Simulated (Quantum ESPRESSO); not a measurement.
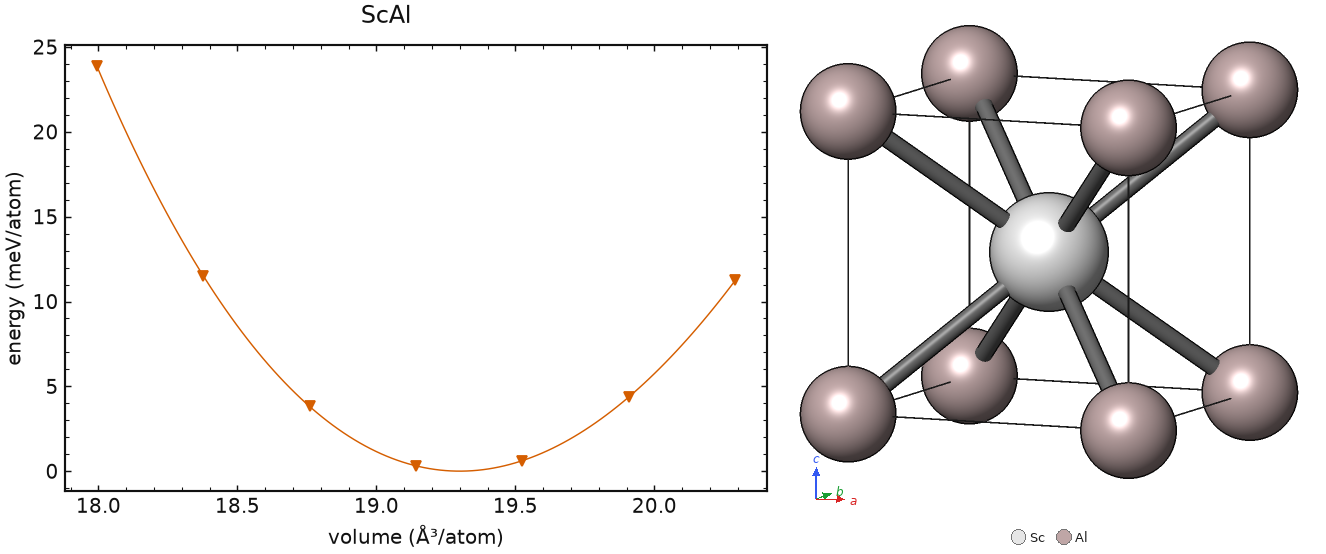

The figure shows the energy against volume for ScAl, space group Pm-3m (No. 221). The conventional cell is drawn beside the plot.

Structure:
```xyz
2
Lattice="3.3703 0.0000 0.0000 0.0000 3.3703 0.0000 0.0000 0.0000 3.3703" Properties=species:S:1:pos:R:3 pbc="T T T"
Sc    1.6852    1.6852    1.6852
Al    0.0000    0.0000    0.0000
```

Calculation (Quantum ESPRESSO 7.5): plane-wave DFT, no spin polarisation; energies at scaled volumes of the given cell, shape and fractions fixed, counted from the fit's minimum, third-order Birch-Murnaghan fit. Level: PBE.

```tsv
setting	value
k mesh	8×8×8
occupations	Fermi–Dirac
smearing width	0.05 eV
potentials	SSSP 1.3 efficiency PBE
wave cutoff	816.3 eV
density cutoff	5987 eV
```

This calculation gives: equilibrium volume 19.30 Å³/atom and bulk modulus 77.0 GPa.

Now Sc is replaced by Ir on all its sites, which gives AlIr in the same structure. The second calculation uses wave cutoff 748.313 eV and k mesh 9×9×9. What happens?

The equilibrium volume falls from 19.30 to 13.71 Å³/atom (−29 %) and the bulk modulus rises from 77.0 to 229.1 GPa (+198 %).

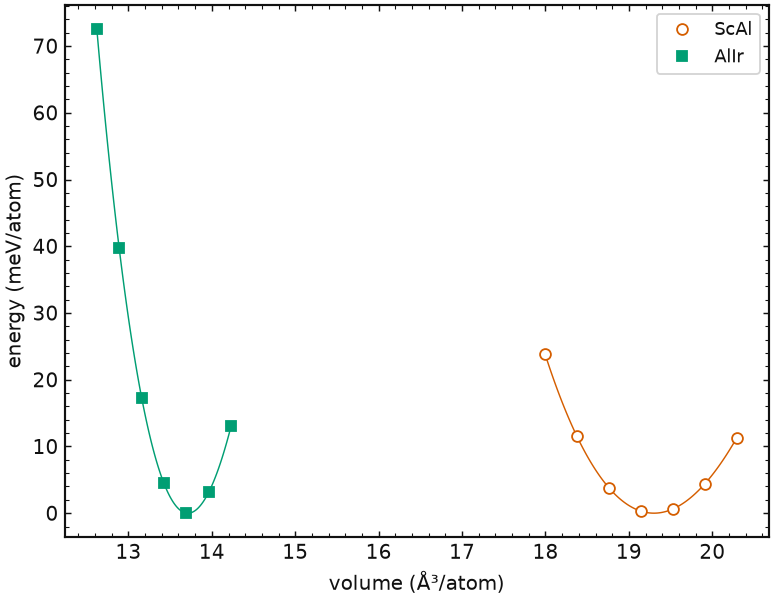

The two results together.

V0 and the bulk modulus come from third-order Birch–Murnaghan fits.

Run times: of two timed runs behind this (PBE equation of state; inputs of 2 atoms), the shorter took 1.9 min of wall time and the longer 2.3 min, on one thread of Arm Neoverse V1. Launch command: `OMP_NUM_THREADS=1 pw.x -in pw.in > pw.out`. The hosts were shared with other jobs, which can slow a run.
